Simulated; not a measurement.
Single-point calculation, with input and output: TiO$_{2}$ (part 1 of 2)

TiO$_{2}$ (R3m, 12 atoms in the cell), computed with DFT r2SCAN+U, scalar-relativistic, plane waves, PAW, Ueff = 4 eV on Ti d, spin-polarised.

The structure derives from a Materials Project entry. Figures and captions count atoms from 1; the log counts them from 0 in places.

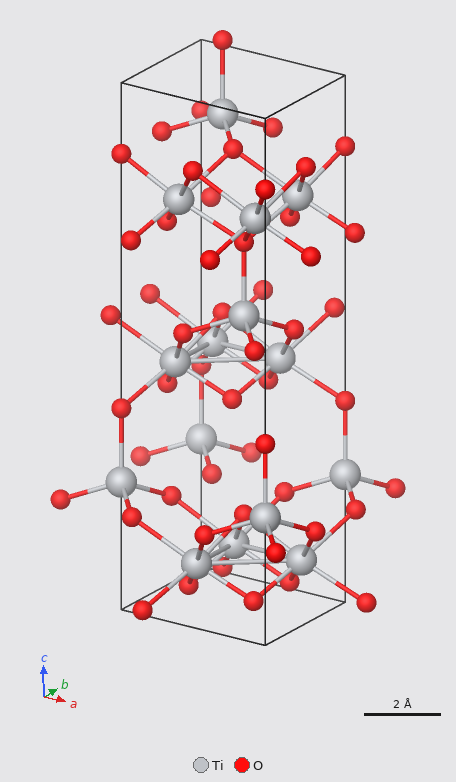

Fig. 1: The structure as given in the input (ball-and-stick view of the cell 3 times as large as that of the calculation, set on its symmetry axes, seen slightly off an axis; bonded neighbours outside the cell are drawn too). An atom can appear more than once, as a periodic image.

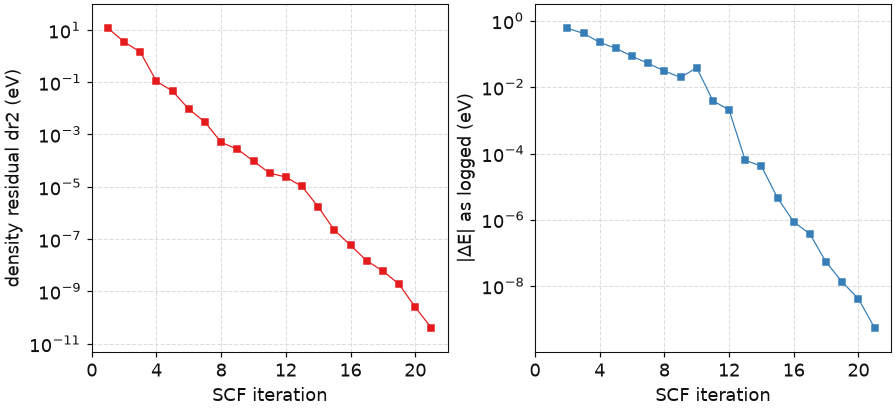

Fig. 2: Convergence of the self-consistent field: density residual dr2 and size of the energy change against the SCF iteration. The residual falls at every step.

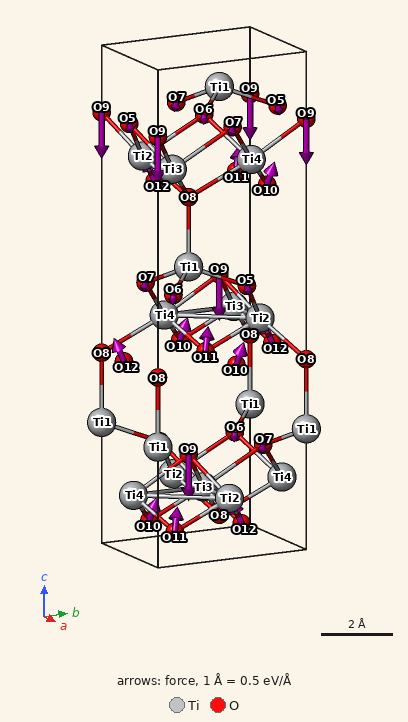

Fig. 3: Forces on the atoms as pink arrows (ball-and-stick view of the cell 3 times as large as that of the calculation, set on its symmetry axes, seen slightly off an axis; atoms are numbered from 1 in the order of the input); the smallest are left out. The largest act on O9 (0.67 eV/Å); O10, O11, O12 (0.38 eV/Å). The geometry is not a stationary point of this energy.

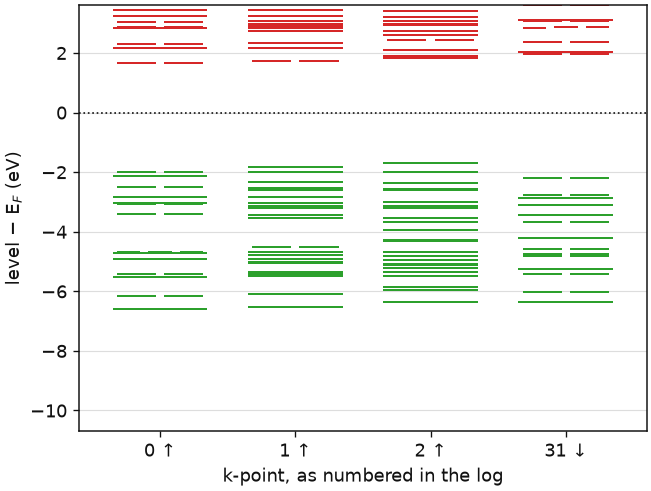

Fig. 4: Kohn–Sham levels near the Fermi level (dotted) at the few k-points that the log prints; levels within 0.02 eV of each other stand side by side. Among these points the highest filled and lowest empty levels are 3.33 eV apart; the gap on the full mesh, 3.29 eV, has an edge at a point that isn't printed.

These pictures come from the run below.

The input:
```yaml
crystal:
  lattice:
    - [3.0107780826, 1.7382735364, 4.7603659663]
    - [-3.0107780826, 1.7382735364, 4.7603659663]
    - [0.0, -3.4765470729, 4.7603659663]
  atoms:
    - { symbol: Ti, position: [0.242348, 0.242348, 0.242348], spin: 1.0 }
    - { symbol: Ti, position: [0.099237, 0.631036, 0.631036], spin: 1.0 }
    - { symbol: Ti, position: [0.631036, 0.099237, 0.631036], spin: 1.0 }
    - { symbol: Ti, position: [0.631036, 0.631036, 0.099237], spin: 1.0 }
    - { symbol: O, position: [0.365406, 0.365406, 0.870171] }
    - { symbol: O, position: [0.365406, 0.870171, 0.365406] }
    - { symbol: O, position: [0.870171, 0.365406, 0.365406] }
    - { symbol: O, position: [0.382261, 0.382261, 0.382261] }
    - { symbol: O, position: [0.865247, 0.865247, 0.865247] }
    - { symbol: O, position: [0.423051, 0.873676, 0.873676] }
    - { symbol: O, position: [0.873676, 0.423051, 0.873676] }
    - { symbol: O, position: [0.873676, 0.873676, 0.423051] }
basis:
  ecutwfc: 500
kpoints:
  mp_grid: { grid: [6, 6, 6] }
hamiltonian:
  xc: r2scan
  hubbard: { sites: [{ species: Ti, l: d, u_eff: 4.0 }] }
scf:
  occupations: { method: gaussian, width: 0.1 }
  lower_state_search: "off"
output:
  forces: true
  stress: true
  eigenvalues: true
  populations: true
magnetization:
  spin_polarized: true
```

Launch command:
```bash
dft run input.yaml --threads 2 --pin off --max-ram 5120MiB --backend cpu --events-out ev --progress --plain --runs-dir out
```

The program's output:
```
Ti: projections on atomic orbitals take those of the free atom [Ne] 3s2 3p6 3d2 4s2, of charge +0.00 (hamiltonian.pseudopotentials.projection_atoms); the dataset's partial waves leave at most 4.1e-7 of an orbital's norm unspanned inside its sphere
O: projections on atomic orbitals take those of the free atom [He] 2s2 2p4, of charge +0.00 (hamiltonian.pseudopotentials.projection_atoms); the dataset's partial waves leave at most 1.9e-8 of an orbital's norm unspanned inside its sphere
Engine: dft, x86_64-unknown-linux-gnu
Pseudopotentials: kind: paw
Pseudopotential: Ti, paw, valence charge 12, recommended cutoff 500 eV (meta_gga), Ti.paw
Pseudopotential: O, paw, valence charge 6, recommended cutoff 500 eV (meta_gga), O.paw
Functional definition: r2SCAN
  parameter k0 = 0.174
  parameter k1 = 0.065
  parameter a1 = 4.9479
  exchange = r2scan_x(k0 = k0, k1 = k1, a1 = a1)
  correlation = r2scan_c
Crystal: 12 atoms, lattice volume = 149.482 Å³
Basis set: ecut = 500 eV, 3779 PW (Γ), exchange–correlation on 180×180×180 points (64 copies of the dense FFT grid, shifted against one another)
Bands: 62, of which v1, the nominal top of the filled ones, is band 48 counted from 1 (47 counted from 0)
Symmetry: 6 space group operations
Space group: R3m (ITA 160), of the structure as read, at distance tolerance 5.3e-5 Å
Magnetic group: BNS 160.65 (UNI 1295), of the structure as read, at distance tolerance 5.3e-5 Å
k-points: 32 of 216 (time reversal used)
Non-local potential: Ti, projectors of the file, l = 0: 3, l = 1: 2, l = 2: 3, l = 3: 1
Non-local potential: O, projectors of the file, l = 0: 2, l = 1: 2, l = 2: 1
PAW form: soft (Blöchl's): semilocal exchange-correlation on the pseudo side does not see the compensation charge
PAW frozen core: Ti, regenerated for the run's functional (the file was generated under x = pbe(κ = 0.804, μ = 0.2195149727645171), c = pbe(β = 0.06672455060314922))
PAW frozen core: O, regenerated for the run's functional (the file was generated under x = pbe(κ = 0.804, μ = 0.2195149727645171), c = pbe(β = 0.06672455060314922))
PAW one-centre angular grid: Ti, 590 points (default); XC on 160 Gauss nodes
PAW one-centre angular grid: O, 302 points (default); XC on 160 Gauss nodes
Initial density: superposition of atomic densities (chi_scale 0.1, normalization cell, long waves kept (reshape's long-wave potential 0.04 eV rms))
Starting moments: Σ|m| = 4 μB on 4 of 12 sites
Initial wavefunctions: pseudopotential atomic-orbital guess
Functional: x = r2scan, c = r2scan; τ floored in thin density (d = 2e-4 eV/Å³)
```

Run time: the r2SCAN+U single point behind this (12 atoms in its input) needed 2.4 min (wall time) on 2 threads of Intel Xeon Platinum 8259CL (Skylake/Cascade Lake), with a peak memory of 1.3 GiB. The host was shared, so the time is rough. The program was a development build.
